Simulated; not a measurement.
Run report: AlAs, single-point calculation

The run: single-point calculation of AlAs (4 atoms in the cell). Method and program: DFT, PBE, plane waves, PAW, no spin polarisation.

The structure derives from a Materials Project entry. The geometry comes from this level: r2SCAN. It belongs to a series of runs on one base structure; here: scf.occupations = cold 0.05. Figures and captions count atoms from 1; the log counts them from 0 in places.

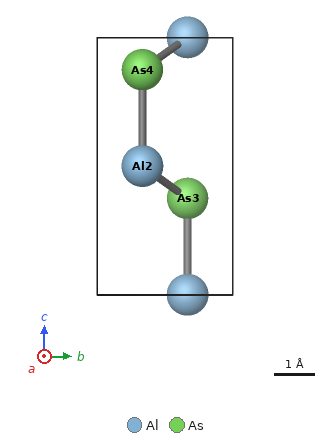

Figure 1. The structure as given in the input (ball-and-stick view of the cell of the calculation, along the a axis; atoms are numbered from 1 in the order of the input). An atom can appear more than once, as a periodic image. Near neighbours in the periodic cell (some may lie outside the picture): Al has 4 As at 2.46 to 2.47 Å; As has 4 Al at 2.46 to 2.47 Å.

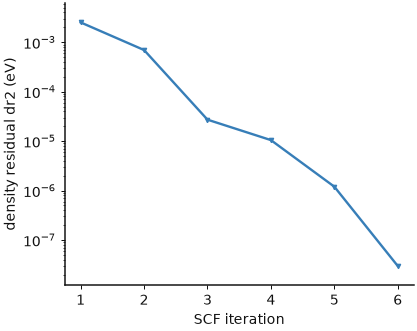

Figure 2. Convergence of the self-consistent field: density residual dr2 against the SCF iteration. The residual falls at every step.

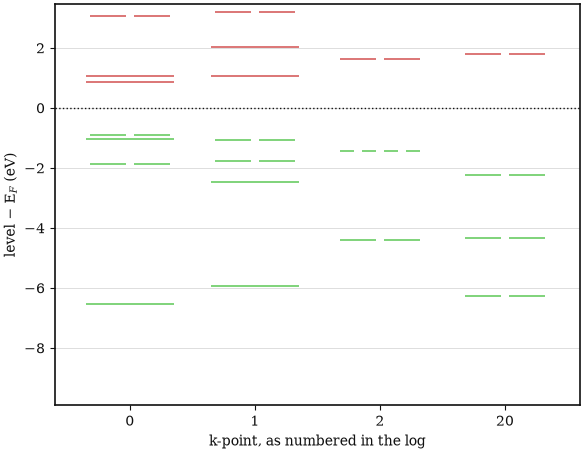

Figure 3. Kohn–Sham levels near the Fermi level (dotted) at the few k-points that the log prints; levels within 0.02 eV of each other stand side by side. Among these points the highest filled and lowest empty levels are 1.78 eV apart; the gap on the full mesh, 1.75 eV, has an edge at a point that isn't printed.

These pictures come from the run below.

**Input**
```yaml
crystal:
  lattice:
    - [4.0063028883, 0.0, 0.0]
    - [-2.0031514441, 3.4695600765, 0.0]
    - [0.0, 0.0, 6.5864299333]
  atoms:
    - { symbol: Al, position: [0.3333333333, 0.6666666667, 0.0008199339] }
    - { symbol: Al, position: [0.6666666667, 0.3333333333, 0.5008199339] }
    - { symbol: As, position: [0.3333333333, 0.6666666667, 0.3751800661] }
    - { symbol: As, position: [0.6666666667, 0.3333333333, 0.8751800661] }
kpoints:
  mp_grid: { grid: [6, 6, 4] }
hamiltonian:
  xc: pbe
scf:
  occupations: { method: cold, width: 0.05 }
  n_extra_bands: 5
output:
  forces: true
  stress: true
  eigenvalues: true
```

Command:
```bash
dft run input.yaml --threads 4 --pin off --max-ram 4608MiB --backend cpu --events-out ev --progress --plain --runs-dir out
```

**What the program printed**
```
scf.n_extra_bands = 5 over 18 filled bands (N_el = 36.0): the run solves 23 bands
Engine: dft, aarch64-unknown-linux-gnu
Pseudopotentials: kind: paw
Pseudopotential: Al, paw, valence charge 3, recommended cutoff 420 eV (normal), Al.paw
Pseudopotential: As, paw, valence charge 15, recommended cutoff 420 eV (normal), As.paw
Functional definition: PBE
  parameter kappa = 0.804
  parameter beta = 0.06672455060314922
  exchange = pbe_x(kappa = kappa, mu = beta*pi^2/3)
  correlation = pbe_c(beta = beta)
Crystal: 4 atoms, lattice volume = 91.552 Å³
Basis set: ecut = 420 eV, 1787 PW (Γ), exchange–correlation on 54×54×90 points (8 copies of the dense FFT grid, shifted against one another)
Bands: 23, of which v1, the nominal top of the filled ones, is band 18 counted from 1 (17 counted from 0)
Symmetry: 12 space group operations
Space group: P63mc (ITA 186), of the structure as read, at distance tolerance 4.5e-5 Å
k-points: 21 of 144 (time reversal used)
Non-local potential: Al, projectors of the file, l = 0: 2, l = 1: 2, l = 2: 1
Non-local potential: As, projectors of the file, l = 0: 2, l = 1: 2, l = 2: 3, l = 3: 1
PAW form: soft (Blöchl's): semilocal exchange-correlation on the pseudo side does not see the compensation charge
PAW one-centre angular grid: Al, 110 points (default); XC on 64 Gauss nodes
PAW one-centre angular grid: As, 590 points (default); XC on 64 Gauss nodes
Initial density: superposition of atomic densities (neutral atoms: chi_scale 0, normalization atom), corrected by the library's trained network
Initial wavefunctions: pseudopotential atomic-orbital guess
Functional: x = pbe(κ = 0.804, μ = 0.2195149727645171), c = pbe(β = 0.06672455060314922)
SCF iter   1: F=—  HF=-10789.184479 eV  |F-HF|=—  |Δ(HF+E_count)|=         —  Δρ=1.25e-3  dr2=2.52e-3  ethr=1.77e-3  ⟨swp⟩=6.1  Hψ=2345  notcnv=0
preconditioner: auto → Resta (q_TF=auto, 2.335 Å⁻¹)  ε∞=4.2  [insulator: Δε(μ)=1.736 eV  Ē_g=8.728 eV  σ=0.050 eV  W_gap=1.00  n_scr=22 (ndim 8)  ℏωp=15.5 eV  f_vac=0.018  D(μ)=-0.00/eV (n_scr^D=0)  ε∞_Penn≈4.2]
SCF iter   2: F=—  HF=-10789.183652 eV  |F-HF|=—  |Δ(HF+E_count)|=   8.26e-4  S|Δr|=    0.00e0  Δρ=6.56e-4  dr2=6.96e-4  ethr=6.99e-6  ⟨swp⟩=1.4  Hψ=690  notcnv=0
SCF iter   3: F=—  HF=-10789.183691 eV  |F-HF|=—  |Δ(HF+E_count)|=   3.89e-5  S|Δr|=    0.00e0  Δρ=1.59e-4  dr2=2.72e-5  ethr=1.93e-6  ⟨swp⟩=3.0  Hψ=840  notcnv=0  defer=1
SCF iter   4: F=—  HF=-10789.183597 eV  |F-HF|=—  |Δ(HF+E_count)|=   9.40e-5  S|Δr|=    0.00e0  Δρ=8.24e-5  dr2=1.05e-5  ethr=7.55e-8  ⟨swp⟩=2.0  Hψ=840  notcnv=0  defer=1
SCF iter   5: F=—  HF=-10789.183604 eV  |F-HF|=—  |Δ(HF+E_count)|=   6.42e-6  S|Δr|=    0.00e0  Δρ=2.81e-5  dr2=1.20e-6  ethr=2.91e-8  ⟨swp⟩=2.0  Hψ=600  notcnv=0  defer=1
SCF iter   6: F=-10789.183605 eV  HF=-10789.183605 eV  |F-HF|=6.34e-8  |Δ(HF+E_count)|=   1.10e-6  S|Δr|=    0.00e0  Δρ=5.12e-6  dr2=2.99e-8  ethr=2.78e-10  ⟨swp⟩=6.4  Hψ=2281  notcnv=0
SCF 1 converged in 6 iterations: F = -10789.183605 eV  dr2 = 2.99e-8
  greatest PAW one-centre occupation: 0.999 electrons in one spin orbital (limit 2), on the As atom at site 3 (counted from 0), in its partial waves of l = 2
SCF converged after 6 iterations
Stability not checked: this state was not tested for a lower state beside it, because cold or Methfessel-Paxton smearing, or corrected tetrahedra, fill the levels in a way that the test cannot read (fill_not_monotonic; see scf.lower_state_search)
Free energy (F): -10789.183605 eV
Harris-Foulkes:  -10789.183605 eV  (|F-HF|=6.34e-8)
Internal energy: -10789.183605 eV  (E = F + TS)
E sigma→0 (E₀):  -10789.183605 eV
Fermi energy:    7.281975 eV
Step filling:    the computed levels leave a gap of 1.7541 eV = 35.1 smearing widths at the electron count; against every level under it full and every level over it empty, smearing changes F+E_penalty+E_count by +8.31e-139 meV and its σ→0 estimate by -7.49e-135 meV
--- Per-component energies (eV) ---
  E_band       = -535.701860
  E_kinetic    = 253.173521
  E_local      = -4245.458886  (includes V_loc(G=0)·N_el)
  E_nonlocal   = -1319.967349
  E_hartree    = 2269.033819
  E_xc         = -238.007064
  E_vxc        = -216.636283  (∫ρ·V_xc dr)
  E_paw        = -4606.138854  (= ΣΔE_a)
  E_vpaw       = 455.120512  (= ΣTr[D̂ρ^β])
  E_aug_tail   = 0.000012  (compensation charges beyond the density's cutoff)
  E_ewald      = -2901.818801
  E_smearing   = 0.000000  (= −TS)
  E_closure    = 0.000000  (closes the sum)
  Σ components = -10789.183605   (vs F -10789.183605, Δ=0.00e0)
--- Forces (eV/Å), atoms counted from 1 ---
  atom   1  Al    -0.00000000    -0.00000000    -0.00542009
  atom   2  Al     0.00000000     0.00000000    -0.00542009
  atom   3  As    -0.00000000    -0.00000000     0.00541377
  atom   4  As     0.00000000     0.00000000     0.00541377
  max |Σ_I F_I| component: 1.26e-5 eV/Å
--- Stress (GPa, compression-positive) ---
        1.896919       0.000000       0.000000
       -0.000000       1.896919       0.000000
        0.000000       0.000000       1.800591
  P = ⅓ Tr σ = 1.8648 GPa (18.648 kbar)
--- Band table (eV; the first three rows and the last of 21) ---
  k-point 0: bands = ["-28.0965", "-28.0962", "-28.0931", "-28.0931", "-28.0926", "-28.0926", "-28.0836", "-28.0836", "-28.0830", "-28.0830", "-5.5536", "-4.1594", "0.7325", "5.4043", "5.4043", "6.2374", "6.3699", "6.3699", "8.1490", "8.3610", "10.3510", "10.3510", "10.7937"]
  k-point 1: bands = ["-28.0964", "-28.0962", "-28.0930", "-28.0930", "-28.0926", "-28.0926", "-28.0835", "-28.0835", "-28.0831", "-28.0831", "-5.4027", "-4.4458", "1.3549", "4.8091", "5.5220", "5.5220", "6.1982", "6.1982", "8.3536", "9.3045", "10.4913", "10.4913", "10.8420"]
  k-point 2: bands = ["-28.0963", "-28.0963", "-28.0928", "-28.0928", "-28.0928", "-28.0928", "-28.0833", "-28.0833", "-28.0833", "-28.0833", "-4.9846", "-4.9846", "2.8756", "2.8756", "5.8340", "5.8340", "5.8340", "5.8340", "8.9142", "8.9142", "10.9298", "10.9298", "10.9298"]
  k-point 20: bands = ["-28.0956", "-28.0956", "-28.0927", "-28.0927", "-28.0925", "-28.0925", "-28.0830", "-28.0830", "-28.0830", "-28.0830", "-3.7258", "-3.7258", "1.0159", "1.0159", "2.9584", "2.9584", "5.0571", "5.0571", "9.0697", "9.0697", "10.9694", "10.9694", "13.1221"]
```

**Summary**

| quantity | value |
| --- | --- |
| outcome | converged |
| space group (tolerance 0.01 Å) | P6₃mc (186) |
| electrons treated | 36 |
| free energy | −10789.1836 eV |
| Fermi energy | 7.282 eV |
| gap on the k-point mesh | 1.75 eV |
| pressure | 1.86 GPa |
| largest force (length of the vector) | 0.005 eV/Å |
| hardware | 4 threads of Arm Neoverse N1, 112 GiB of memory available, shared host |
| wall time | 1.8 s (CPU time 6.3 s) |
| peak memory | 0.34 GiB |

Settings noted for this run: scf.occupations = cold 0.05.
